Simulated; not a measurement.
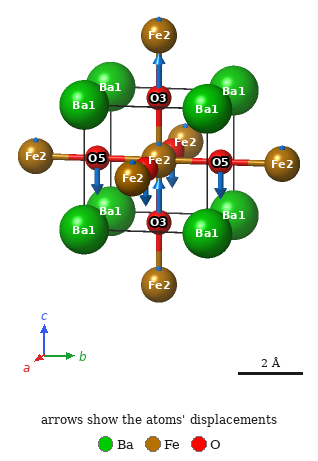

Lattice vibrations of crystalline BaFeO$_{3}$, space group Pm-3m (No. 221), at the zone centre. The optical levels lie at 108 (×3), 176 (×3), 302 (×3), 424 (×3) cm⁻¹. One mode is drawn. Displacements are drawn as blue arrows; their common scale and sign are arbitrary. Style: ball-and-stick. Shown: the cell of the calculation, from a free direction. Only the shorter bonds are drawn.

Computed with DFT PBE, scalar-relativistic, plane waves, PAW. (plane-wave cutoff 420 eV; k-point mesh 10 × 10 × 10; occupations gaussian; smearing width 0.2 eV; collinear spin)

The frequencies depend somewhat on the k-mesh and the smearing.

Question: To which level does it belong?

Answer: The level at 424 cm⁻¹. This is the T₁u mode (triply degenerate; one member of the set is drawn), the highest optical level, infrared-active by symmetry. The Ba atoms hardly move; it stretches short Fe–O bonds (1.97 Å); the kinetic energy is shared as O 97 %, Fe 3 %. In this calculation the crystal has no gap, so free carriers would screen its infrared response.

Cost: the PBE phonon run behind this took 49 min (wall time) on one thread of Intel Xeon at 2.7 GHz, with a peak memory of 1.9 GiB. Launch command: `dft run input.yaml --threads 1 --pin off --max-ram 2560MiB --backend cpu --events-out ev --progress --plain --runs-dir out`. The host was shared with other jobs. The program was a development build.
